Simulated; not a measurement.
Consider Ga₅As₂N₃ (interface cell).

```cif
data_structure
_symmetry_space_group_name_H-M 'P 1'
_symmetry_Int_Tables_number 1
_cell_length_a 5.6580
_cell_length_b 8.0016
_cell_length_c 14.6560
_cell_angle_alpha 90.000
_cell_angle_beta 90.000
_cell_angle_gamma 90.000
_cell_volume 663.51
loop_
_atom_site_label
_atom_site_type_symbol
_atom_site_fract_x
_atom_site_fract_y
_atom_site_fract_z
_atom_site_occupancy
Ga1 Ga 0.53528 0.70109 0.03877 1
Ga2 Ga 0.43474 0.27901 0.03008 1
As1 As 0.65900 0.99531 0.02899 1
As2 As 0.79430 0.45085 0.04243 1
Ga3 Ga 0.95647 0.95501 0.16018 1
Ga4 Ga 0.01288 0.46621 0.18332 1
As3 As 0.21487 0.20378 0.16460 1
As4 As 0.24567 0.72010 0.16409 1
Ga5 Ga 0.52710 0.18836 0.27775 1
Ga6 Ga 0.46325 0.72296 0.30811 1
As5 As 0.70135 0.46264 0.29769 1
As6 As 0.76645 0.94775 0.31575 1
Ga7 Ga 0.93886 0.41613 0.43078 1
Ga8 Ga 0.13216 0.95849 0.45641 1
As7 As 0.22013 0.66411 0.45021 1
As8 As 0.27266 0.23101 0.41055 1
Ga9 Ga 0.25505 0.27282 0.57711 1
Ga10 Ga 0.56172 0.92566 0.59935 1
Ga11 Ga 0.92595 0.61580 0.58556 1
N1 N 0.25421 0.02439 0.58482 1
N2 N 0.61751 0.70188 0.58295 1
N3 N 0.93232 0.37201 0.57044 1
Ga12 Ga 0.42784 0.61003 0.68152 1
Ga13 Ga 0.75642 0.28117 0.67600 1
Ga14 Ga 0.08389 0.93831 0.68787 1
N4 N 0.42840 0.36187 0.68136 1
N5 N 0.76041 0.03398 0.68908 1
N6 N 0.10258 0.69592 0.68761 1
Ga15 Ga 0.58798 0.93959 0.80031 1
Ga16 Ga 0.91350 0.61122 0.79294 1
Ga17 Ga 0.25713 0.27614 0.79179 1
N7 N 0.58673 0.69351 0.79301 1
N8 N 0.93060 0.36373 0.78487 1
N9 N 0.26485 0.03000 0.79585 1
Ga18 Ga 0.76509 0.29384 0.89275 1
Ga19 Ga 0.07399 0.92139 0.88575 1
Ga20 Ga 0.39318 0.60691 0.89804 1
N10 N 0.78324 0.04096 0.90459 1
N11 N 0.07845 0.69413 0.89489 1
N12 N 0.42397 0.35200 0.89828 1
```

These are results of an electronic-structure code, DFT PBEsol, scalar-relativistic, plane waves, PAW, not measurements.

Predict the valence pseudo-density and electron localisation function between the atoms.

Ga–N (1.82 Å): ρ at the midpoint is about 0.98 e/Å³; the ELF peaks at about 0.80 in the valence shell of N, 0.6 Å from its nucleus, and is about 0.55 at the midpoint.
As–N (1.99 Å): ρ at the midpoint is about 0.79 e/Å³; the ELF peaks at about 0.85 between the atoms.
Ga–Ga (2.34 Å): ρ is about 0.52 e/Å³ halfway; the ELF peaks at about 0.65 between the atoms.

Does the calculation make it a metal, or give it a gap?

It has no gap at the Fermi level in this calculation.

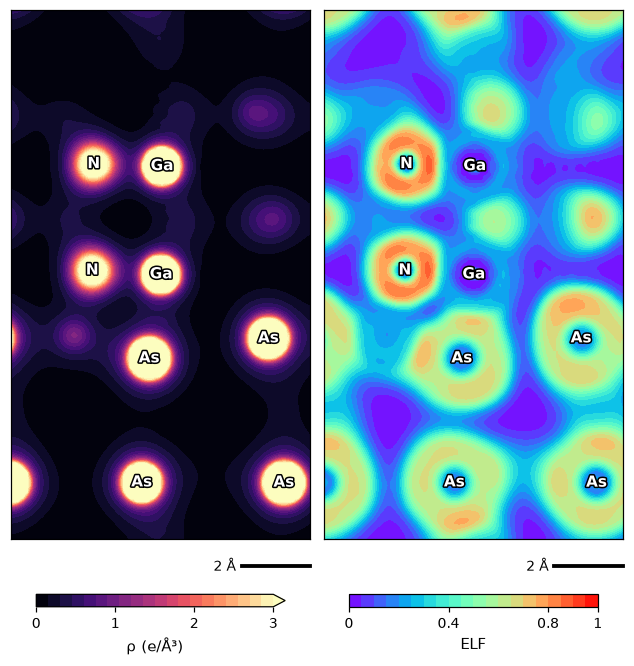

Computed valence pseudo-density and electron localisation function on the (100) plane of the calculation cell, in this order. Atoms just off the plane (Ga, 0.7 Å away and N, 0.9 Å away) can leave unmarked features too.

Timing: the PBEsol cell relaxation behind this (40 atoms in its input) took 76 min on 8 threads of Intel Xeon at 2.5 GHz (Skylake/Cascade Lake), with a peak memory of 8.6 GiB. Command: `dft run input.yaml --threads 8 --pin off --max-ram 20480MiB --backend cpu --events-out ev --progress --plain --runs-dir out`. The host was shared with other jobs. The program was a development build.
